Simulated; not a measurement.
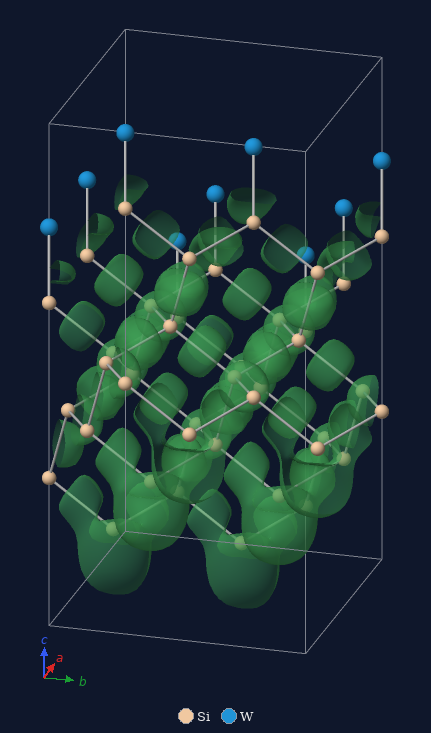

*Si6W (slab). Isosurface of the ELF at 0.75 (green), seen at an oblique angle. Only the valence region is drawn (cores and ρ < 0.01 e/Å³ removed). Sticks mark near contacts.*

Spin-polarised.

Method: DFT PBEsol, scalar-relativistic, plane waves, PAW.

In a PAW calculation such maps are meaningful between the atoms, not at the nuclei.

### What do the ELF domains correspond to?

At this value the surface marks out eight regions between bonded Si–Si atoms, one lobe of the valence shell of Si pointing towards W (polar bonds) and one region on Si in which the atom's valence shell and bonds are merged, counted in one cell of 7 atoms. Counts are for one cell; the picture repeats the cell along the surface.

Values along some short contacts:
Si–W (2.34 Å): the ELF peaks at about 0.85 in the valence shell of Si, 0.8 Å from its nucleus, and is about 0.60 at the midpoint. Si–Si (2.34 Å): the ELF peaks at about 0.95 between the atoms.

### Does the calculation give a band gap?

It is gapless in this calculation (a metal or semimetal).

The PBEsol relaxation behind this (7 atoms in its input) took 13 min of wall time on one thread of Intel Xeon at 2.5 GHz (Skylake/Cascade Lake), with a peak memory of 0.83 GiB. The host was shared, so the time is rough. The program was a development build.
